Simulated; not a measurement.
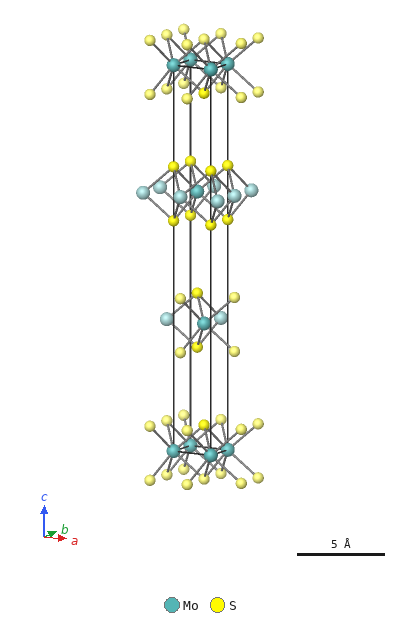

*The input geometry (ball-and-stick view of the cell of the calculation, seen slightly off an axis; neighbours outside the cell are drawn fainter).*

**Run report: MoS2, geometry relaxation (part 1 of 2)**

MoS2 (R3m, 9 atoms in the cell), computed with DFT, PBE, plane waves, PAW, no spin polarisation.

The structure derives from a Materials Project entry. Some settings of this run were made unusual or wrong on purpose.

## The input
```yaml
crystal:
  lattice:
    - [3.2170284193, 0.0, 0.0]
    - [-1.6085142096, 2.7860283358, 0.0]
    - [0.0, 0.0, 22.53815488]
  atoms:
    - { symbol: Mo, position: [0.0, 0.0, 0.0002222305] }
    - { symbol: Mo, position: [0.6666666667, 0.3333333333, 0.3335555638] }
    - { symbol: Mo, position: [0.3333333333, 0.6666666667, 0.6668888972] }
    - { symbol: S, position: [0.3333333333, 0.6666666667, 0.2635336134] }
    - { symbol: S, position: [0.6666666667, 0.3333333333, 0.0702431561] }
    - { symbol: S, position: [0.0, 0.0, 0.5968669467] }
    - { symbol: S, position: [0.3333333333, 0.6666666667, 0.4035764895] }
    - { symbol: S, position: [0.6666666667, 0.3333333333, 0.93020028] }
    - { symbol: S, position: [0.0, 0.0, 0.7369098228] }
basis:
  ecutwfc: 420
kpoints:
  mp_grid: { grid: [12, 12, 2] }
hamiltonian:
  xc: pbe
scf:
  occupations: { method: gaussian, width: 0.02 }
  max_iter: 100
output:
  forces: true
  eigenvalues: true
  stress: true
relax:
  adjacent_minimum: "off"
  f_tol: 0.008
  max_steps: 40
  max_displacement: 5.0
```

Command:
```bash
dft run input.yaml --threads 1 --pin off --max-ram 2560MiB --backend cpu --events-out ev --progress --plain --runs-dir out
```

## What the program printed
```
Warning: output.stress: scf.convergence.dr2_threshold = 6.4e-8 eV (the default of a walk held to its f_tol) is looser than the 9e-10 eV advised for a printed stress (1e-10 eV for each atom of the cell: 9). What an SCF threshold leaves in a stress goes as its square root, and in the free energy as the threshold itself, and one threshold admits the most on a small cell: of the crystals measured, under no hybrid functional and no lock of the moments, on runs that ended without the residual-converged pass, on stresses that held no estimate of that error, the worst erred by over 100 MPa in a component at 1e-7 eV an atom and by under 5 at 1e-10. Every solve of this run answers to scf.convergence.dr2_threshold, and the tensor of one is reported: a single SCF on the reported geometry and on this run's grids (its basis.xc_grid and basis.ecutrho_ratio typed), with scf.convergence.dr2_threshold at 9e-10 eV or tighter, prints it and tightens no other solve. Else set scf.convergence.dr2_threshold to 9e-10 eV or tighter. The threshold is an SCF's pass mark: one that does not reach it within its budget of iterations ends unconverged, or closes short of it on a stop that the run arms, and scf.convergence.dr2_threshold's page says what that costs each kind of run
The last accepted step is kept in [file] (removed where the run ends without a failure and the disk answers)
Engine: dft, x86_64-unknown-linux-gnu
Pseudopotentials: kind: paw
Pseudopotential: Mo, paw, valence charge 14, recommended cutoff 420 eV (normal), Mo.paw
Pseudopotential: S, paw, valence charge 6, recommended cutoff 420 eV (normal), S.paw
Functional definition: PBE
  parameter kappa = 0.804
  parameter beta = 0.06672455060314922
  exchange = pbe_x(kappa = kappa, mu = beta*pi^2/3)
  correlation = pbe_c(beta = beta)
Crystal: 9 atoms, lattice volume = 202.003 Å³
Basis set: ecut = 420 eV, 3999 PW (Γ), exchange–correlation on 48×48×320 points (8 copies of the dense FFT grid, shifted against one another)
Bands: 48, of which v1, the nominal top of the filled ones, is band 39 counted from 1 (38 counted from 0)
Symmetry: 18 space group operations
Space group: R3m (ITA 160), of the structure as read, at distance tolerance 5.9e-5 Å
k-points: 38 of 288 (time reversal used)
Non-local potential: Mo, projectors of the file, l = 0: 3, l = 1: 2, l = 2: 2, l = 3: 1
Non-local potential: S, projectors of the file, l = 0: 2, l = 1: 2, l = 2: 2
PAW form: soft (Blöchl's): semilocal exchange-correlation on the pseudo side does not see the compensation charge
PAW one-centre angular grid: Mo, 590 points (default); XC on 64 Gauss nodes
PAW one-centre angular grid: S, 110 points (default); XC on 64 Gauss nodes
Initial density: superposition of atomic densities (neutral atoms: chi_scale 0, normalization atom), corrected by the library's trained network
Initial wavefunctions: pseudopotential atomic-orbital guess
Functional: x = pbe(κ = 0.804, μ = 0.2195149727645171), c = pbe(β = 0.06672455060314922)
SCF iter   1: F=—  HF=-20288.377129 eV  |F-HF|=—  |Δ(HF+E_count)|=         —  Δρ=4.70e-3  dr2=1.09e-2  ethr=1.77e-3  ⟨swp⟩=8.4  Hψ=8112  notcnv=0
preconditioner: auto → Resta (q_TF=auto, 2.328 Å⁻¹)  ε∞=7.6  [insulator: Δε(μ)=1.395 eV  Ē_g=7.485 eV  σ=0.020 eV  W_gap=1.00  n_scr=46 (ndim 8)  ℏωp=19.2 eV  f_vac=0.193  D(μ)=0.00/eV (n_scr^D=0)  ε∞_Penn≈7.6]
SCF iter   2: F=—  HF=-20288.390882 eV  |F-HF|=—  |Δ(HF+E_count)|=   1.38e-2  Δρ=2.67e-3  dr2=3.53e-3  ethr=1.40e-5  ⟨swp⟩=2.1  Hψ=3623  notcnv=0  defer=100
SCF iter   3: F=—  HF=-20288.398698 eV  |F-HF|=—  |Δ(HF+E_count)|=   7.82e-3  Δρ=6.75e-4  dr2=1.93e-3  ethr=4.52e-6  ⟨swp⟩=2.5  Hψ=3199  notcnv=0  defer=100
SCF iter   4: F=—  HF=-20288.398503 eV  |F-HF|=—  |Δ(HF+E_count)|=   1.95e-4  Δρ=1.23e-4  dr2=2.48e-5  ethr=2.48e-6  ⟨swp⟩=2.0  Hψ=2307  notcnv=0  defer=100
SCF iter   5: F=—  HF=-20288.398366 eV  |F-HF|=—  |Δ(HF+E_count)|=   1.37e-4  Δρ=3.77e-5  dr2=4.84e-6  ethr=3.18e-8  ⟨swp⟩=2.0  Hψ=2701  notcnv=0  defer=100
SCF iter   6: F=-20288.398367 eV  HF=-20288.398368 eV  |F-HF|=7.88e-7  |Δ(HF+E_count)|=   1.83e-6  Δρ=1.86e-5  dr2=1.43e-6  ethr=2.05e-9  ⟨swp⟩=9.4  Hψ=7998  notcnv=0
SCF 1 converged in 6 iterations: F = -20288.398367 eV  dr2 = 1.43e-6
  greatest PAW one-centre occupation: 0.998 electrons in one spin orbital (limit 2), on the Mo atom at site 2 (counted from 0), in its partial waves of l = 0
relax step   1: F+E_penalty+E_count = -20288.39836736 eV  Δ(F+E_penalty+E_count) = +0.000e0 eV  max|allowed force component| = 4.606e-1 eV/Å  Δτ_max = 0.0000 Å  (6 SCF iters, dr2 threshold 1.60e-6 eV, accepted)
Initial density: handed on by an earlier stage of this run
Initial wavefunctions: those handed on with the density
iter 1 solved again at ethr=1.59e-5 eV; its pass at ethr=3.10e-3 eV (dr2=1.24e-2 eV) is discarded
SCF iter   1: F=—  HF=-20288.426344 eV  |F-HF|=—  |Δ(HF+E_count)|=         —  Δρ=2.63e-3  dr2=1.27e-2  ethr=1.59e-5  ⟨swp⟩=2.6  Hψ=6334  notcnv=0  defer=114
preconditioner: auto → Resta (q_TF=auto, 2.328 Å⁻¹)  ε∞=7.3  [insulator: Δε(μ)=1.154 eV  Ē_g=7.621 eV  σ=0.020 eV  W_gap=1.00  n_scr=46 (ndim 8)  ℏωp=19.2 eV  f_vac=0.203  D(μ)=0.00/eV (n_scr^D=0)  ε∞_Penn≈7.3]
SCF iter   2: F=—  HF=-20288.423936 eV  |F-HF|=—  |Δ(HF+E_count)|=   2.41e-3  Δρ=1.31e-3  dr2=3.57e-3  ethr=1.59e-5  ⟨swp⟩=2.1  Hψ=2523  notcnv=0  defer=114
SCF iter   3: F=—  HF=-20288.423314 eV  |F-HF|=—  |Δ(HF+E_count)|=   6.22e-4  Δρ=6.84e-4  dr2=1.07e-3  ethr=4.58e-6  ⟨swp⟩=2.1  Hψ=2313  notcnv=0  defer=114
SCF iter   4: F=—  HF=-20288.423112 eV  |F-HF|=—  |Δ(HF+E_count)|=   2.01e-4  Δρ=1.17e-4  dr2=8.68e-5  ethr=1.37e-6  ⟨swp⟩=2.1  Hψ=2534  notcnv=0  defer=114
SCF iter   5: F=—  HF=-20288.423108 eV  |F-HF|=—  |Δ(HF+E_count)|=   4.57e-6  Δρ=3.93e-5  dr2=1.37e-5  ethr=1.11e-7  ⟨swp⟩=2.2  Hψ=2465  notcnv=0  defer=114
SCF iter   6: F=-20288.423110 eV  HF=-20288.423109 eV  |F-HF|=4.41e-7  |Δ(HF+E_count)|=   1.39e-6  Δρ=1.07e-5  dr2=4.79e-7  ethr=1.70e-8  ⟨swp⟩=10.7  Hψ=7933  notcnv=0
SCF 2 converged in 6 iterations: F = -20288.423110 eV  dr2 = 4.79e-7
relax step   2: F+E_penalty+E_count = -20288.42310958 eV  Δ(F+E_penalty+E_count) = -2.474e-2 eV  max|allowed force component| = 2.686e-1 eV/Å  Δτ_max = 0.0402 Å  (6 SCF iters, dr2 threshold 1.33e-5 eV, accepted)
SCF iter   1: F=—  HF=-20288.435141 eV  |F-HF|=—  |Δ(HF+E_count)|=         —  Δρ=9.34e-4  dr2=1.60e-3  ethr=2.03e-5  ⟨swp⟩=3.9  Hψ=5128  notcnv=0  defer=104
preconditioner: auto → Resta (q_TF=auto, 2.328 Å⁻¹)  ε∞=7.4  [insulator: Δε(μ)=1.241 eV  Ē_g=7.584 eV  σ=0.020 eV  W_gap=1.00  n_scr=46 (ndim 8)  ℏωp=19.2 eV  f_vac=0.198  D(μ)=0.00/eV (n_scr^D=0)  ε∞_Penn≈7.4]
SCF iter   2: F=—  HF=-20288.434670 eV  |F-HF|=—  |Δ(HF+E_count)|=   4.72e-4  Δρ=4.66e-4  dr2=4.66e-4  ethr=2.05e-6  ⟨swp⟩=2.0  Hψ=2787  notcnv=0  defer=104
SCF iter   3: F=—  HF=-20288.434589 eV  |F-HF|=—  |Δ(HF+E_count)|=   8.00e-5  Δρ=2.47e-4  dr2=1.38e-4  ethr=5.97e-7  ⟨swp⟩=2.1  Hψ=2281  notcnv=0  defer=104
SCF iter   4: F=—  HF=-20288.434563 eV  |F-HF|=—  |Δ(HF+E_count)|=   2.63e-5  Δρ=4.09e-5  dr2=1.09e-5  ethr=1.77e-7  ⟨swp⟩=2.2  Hψ=2510  notcnv=0  defer=104
SCF iter   5: F=-20288.434562 eV  HF=-20288.434563 eV  |F-HF|=5.73e-7  |Δ(HF+E_count)|=   5.27e-7  Δρ=1.47e-5  dr2=1.85e-6  ethr=5.78e-9  ⟨swp⟩=9.6  Hψ=7663  notcnv=0
SCF 3 converged in 5 iterations: F = -20288.434562 eV  dr2 = 1.85e-6
relax step   3: F+E_penalty+E_count = -20288.43456206 eV  Δ(F+E_penalty+E_count) = -1.145e-2 eV  max|allowed force component| = 2.545e-3 eV/Å  Δτ_max = 0.0142 Å  (5 SCF iters, dr2 threshold 4.51e-6 eV, accepted)
iter 1 solved again at ethr=2.36e-9 eV; its pass at ethr=3.10e-3 eV (dr2=1.84e-6 eV) is discarded
SCF iter   1: F=—  HF=-20288.434585 eV  |F-HF|=—  |Δ(HF+E_count)|=         —  Δρ=1.46e-5  dr2=1.84e-6  ethr=2.36e-9  ⟨swp⟩=1.0  Hψ=4560  notcnv=0
preconditioner: auto → Resta (q_TF=auto, 2.328 Å⁻¹)  ε∞=7.4  [insulator: Δε(μ)=1.242 eV  Ē_g=7.580 eV  σ=0.020 eV  W_gap=1.00  n_scr=46 (ndim 8)  ℏωp=19.2 eV  f_vac=0.198  D(μ)=0.00/eV (n_scr^D=0)  ε∞_Penn≈7.4]
SCF iter   2: F=—  HF=-20288.434563 eV  |F-HF|=—  |Δ(HF+E_count)|=   2.27e-5  Δρ=1.02e-5  dr2=7.64e-7  ethr=2.36e-9  ⟨swp⟩=2.0  Hψ=1968  notcnv=0
SCF iter   3: F=—  HF=-20288.434563 eV  |F-HF|=—  |Δ(HF+E_count)|=   1.49e-7  Δρ=8.80e-6  dr2=6.47e-7  ethr=9.79e-10  ⟨swp⟩=2.2  Hψ=2381  notcnv=0
SCF iter   4: F=-20288.434563 eV  HF=-20288.434563 eV  |F-HF|=1.97e-9  |Δ(HF+E_count)|=   5.33e-8  Δρ=1.55e-6  dr2=3.93e-9  ethr=8.21e-11  ⟨swp⟩=4.2  Hψ=7401  notcnv=0
SCF 4 converged in 4 iterations: F = -20288.434563 eV  dr2 = 3.93e-9
relax step   4: F+E_penalty+E_count = -20288.43456289 eV  Δ(F+E_penalty+E_count) = -8.257e-7 eV  max|allowed force component| = 2.568e-3 eV/Å  Δτ_max = 0.0000 Å  (4 SCF iters, accepted)
```

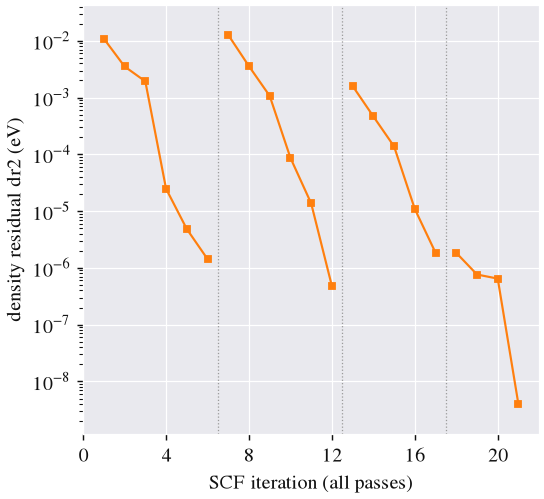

*Convergence of the self-consistent field: density residual dr2 against the SCF iteration. The dotted lines part the SCF passes of the relaxation: geometry steps, rejected trials and re-solves on a re-selected basis.*

The passes take 6, 6, 5 and 4 iterations.

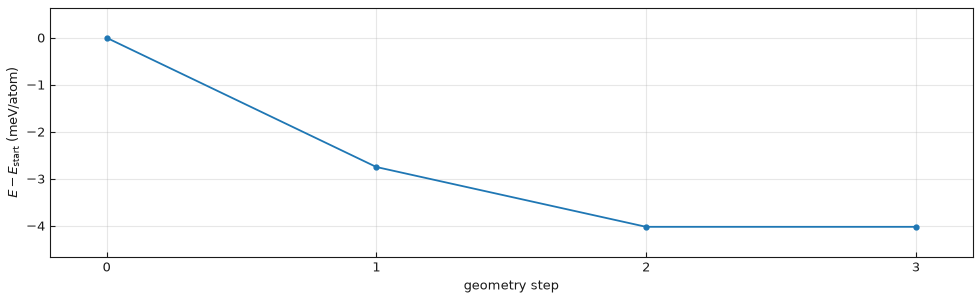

*Progress of the relaxation, step by step (the first geometry is step 0 here and step 1 in the log).*

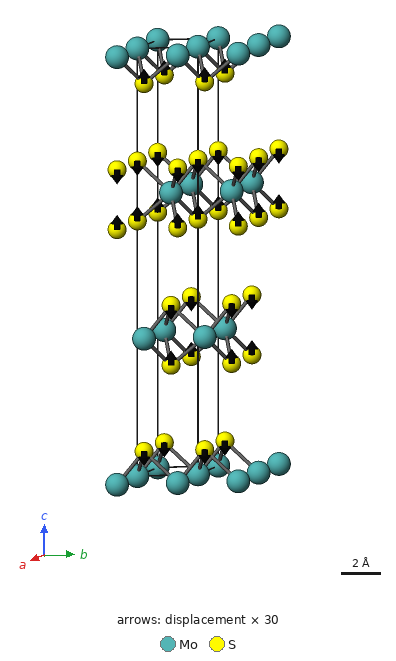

*The starting structure with the displacements as black arrows, magnified 30 times (ball-and-stick view of the cell of the calculation, repeated 2 × 2 × 1, seen slightly off an axis).*

Over 3 geometry steps the energy falls by 4.0 meV per atom. The largest force component goes from 0.46 to 0.0026 eV/Å. The largest moves, 0.026 Å, are those of S4, S5, S6, S7, S8 and S9. Mo stays in place. The cell stays as it was. Among the contacts that change: Mo1–S5 2.437 → 2.420 Å. The space group stays R3m (No. 160). (Atoms are counted from 1 in the order of the input.)

Time and hardware: the run behind this (9 atoms in its input) took 93 s on one thread of Intel Xeon Platinum 8259CL (Skylake/Cascade Lake), with a peak memory of 0.6 GiB. The host was shared, so the time is rough. The program was a development build.
